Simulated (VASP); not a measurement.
```yaml
crystal:
  lattice:
    - [2.93802, 0.00000, 0.00000]
    - [-1.46901, 2.54440, 0.00000]
    - [0.00000, 0.00000, 2.67968]
  atoms:
    - { symbol: Mg, position: [0.00000, 0.00000, 0.00000] }
    - { symbol: O, position: [0.33333, 0.66667, 0.45802] }
```

Space group P3m1; a structure from a database of computed crystals, not necessarily the ambient phase; changed on purpose from its base cell (all O atoms moved +0.113 Å, as atom 2 towards its neighbour atom 2 (O) at 2.680 A); not relaxed (largest force 0.4 eV/Å); computed pressure about −3 GPa in this cell.

Theory: VASP, Kohn-Sham DFT of a periodic cell, PBEsol, VASP PAW PBE potentials, recommended.

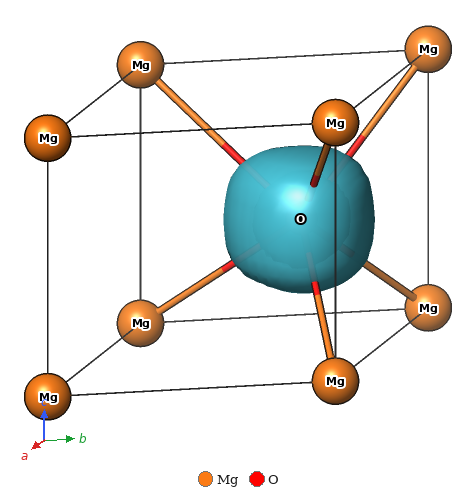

MgO. Isosurface of the ELF at 0.8 (cyan), seen slightly off an axis. Only the valence region is drawn (cores and ρ < 0.01 e/Å³ removed). Sticks mark near contacts.

### Identify the bonds, lone pairs and shells in this picture.

The surface consists of one region wrapped around O (its valence shell), counted in one cell of 2 atoms. Any copies at cell faces, edges or corners count once. Profiles from the grid: Mg–O (2.09 Å): the ELF peaks at about 0.85 in the valence shell of O, 0.7 Å from its nucleus, and falls to about 0.30 next to Mg; an ionic contact with no shared pair. Mg–O (2.23 Å): the ELF peaks at about 0.85 in the valence shell of O, 0.6 Å from its nucleus, and falls to about 0.20 next to Mg: an ionic contact with no shared pair.

Time and hardware: the PBEsol single point behind this (2 atoms in its input) took 9.3 s of wall time on one MPI rank of Intel Xeon Platinum 8488C (Sapphire Rapids). Command: `mpirun -np 1 vasp_std > vasp.out`. The host was shared with other jobs, which can slow a run.
